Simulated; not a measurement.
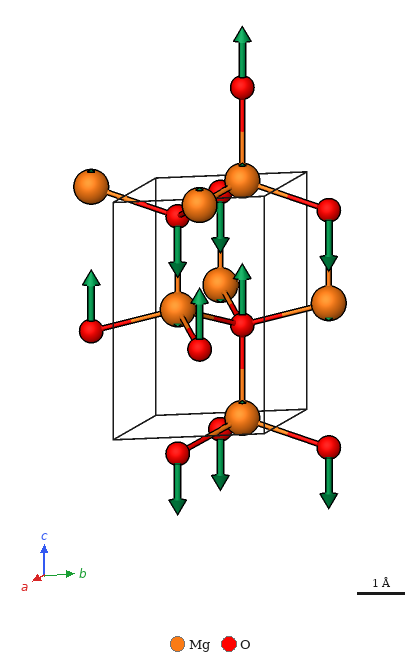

One vibrational mode of a crystal of MgO at the zone centre. Displacements are drawn as green arrows; their common scale and sign are arbitrary. A ball-and-stick model of the cell of the calculation, seen slightly off an axis.

These are results of DFT PBE, scalar-relativistic, plane waves, PAW, not measurements.

Input
```yaml
crystal:
  lattice:
    - [3.3150359637, 0.0, 0.0]
    - [-1.6575179818, 2.870905359, 0.0]
    - [0.0, 0.0, 5.1200048931]
  atoms:
    - { symbol: Mg, position: [0.3333333333, 0.6666666667, 0.0063082363] }
    - { symbol: Mg, position: [0.6666666667, 0.3333333333, 0.5063082363] }
    - { symbol: O, position: [0.3333333333, 0.6666666667, 0.3982917537] }
    - { symbol: O, position: [0.6666666667, 0.3333333333, 0.8982917537] }
basis:
  ecutwfc: 420
kpoints:
  mp_grid: { grid: [12, 12, 6] }
hamiltonian:
  xc: pbe
scf:
  occupations: { method: fixed }
output:
  eigenvalues: true
phonons:
  method: dfpt
  dielectric: true
  rigid_motions: translations
  eigenvectors: true
  qmesh: [3, 3, 1]
  temperatures: { t_max: 1000, t_step: 100 }
  qpath:
    path:
      - [[0.0, 0.0, 0.0], [0.5, 0.0, 0.0], [0.33333333, 0.33333333, 0.0], [0.0, 0.0, 0.0], [0.0, 0.0, 0.5], [0.5, 0.0, 0.5], [0.33333333, 0.33333333, 0.5], [0.0, 0.0, 0.5]]
      - [[0.5, 0.0, 0.5], [0.5, 0.0, 0.0]]
      - [[0.33333333, 0.33333333, 0.5], [0.33333333, 0.33333333, 0.0]]
    npoints: 8
```

Launched with:
```bash
dft run input.yaml --threads 1 --pin off --max-ram 2560MiB --backend cpu --events-out ev --progress --plain --runs-dir out
```

Frequencies are those without the non-analytic (LO–TO) term.

What mode is this, and where does it lie in the spectrum?

This is the B₁ mode at 517 cm⁻¹, the highest optical level, silent by symmetry (neither infrared- nor Raman-active). All motion is along c; atoms of one kind move against one another, with no net shift of any sublattice; it stretches short Mg–O bonds (2.01 Å); the kinetic energy is shared as O 99 %, Mg 1 %.

Time and hardware: the PBE phonon run behind this took 11 min of wall time on one thread of Arm Neoverse V2, with a peak memory of 1.3 GiB. The host was shared with other jobs. The program was a development build.
